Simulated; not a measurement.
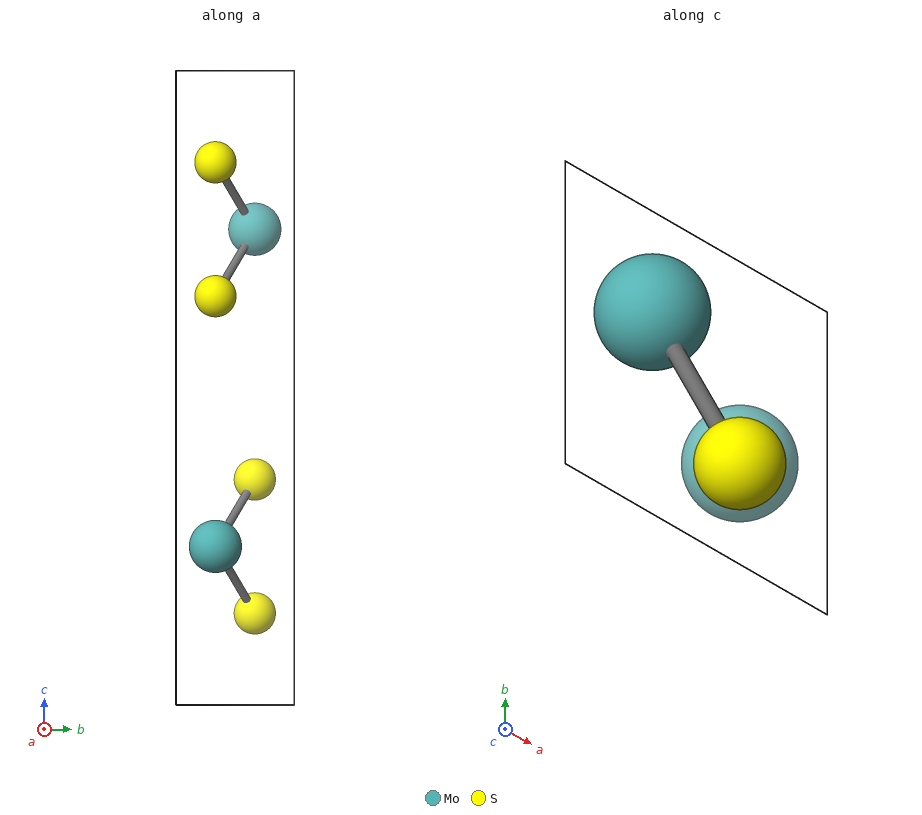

Ball-and-stick representation of a periodic structure, projected along the a axis and along the c axis. Atoms at the boundary of the conventional unit cell (the box) are drawn once for each face, edge or corner they touch.

MoS$_{2}$, space group P6_3/mmc (No. 194), a = 3.19 Å, b = 3.19 Å, c = 14.81 Å, α = 90.00°, β = 90.00°, γ = 120.00°.

Calculation details: unnamed code, DFT PBE, scalar-relativistic, plane waves, PAW; a kinetic-energy cutoff of 420 eV, the zone sampled with 12×12×2 points, Gaussian smearing of 0.02 eV, no spin polarisation.

How large a gap does the method give, if there is one?

Answer. A semiconductor at this level, with a gap of 1.45 eV, indirect; the smallest direct gap is 1.66 eV.

What is the computed pressure?

Answer. The computed pressure is 0.0 GPa, close to zero.

The structure comes from a structure based on an entry of the Materials Project. Earlier steps of the study may have refined or changed the cell and positions. A calculation with the program used it as input.

Timing: a run of the PBE single point behind this (6 atoms in its input) took 6.1 s of wall time on 4 threads of Arm Neoverse V2, with a peak memory of 0.49 GiB. The host was shared, so the time is rough. The program was a development build.
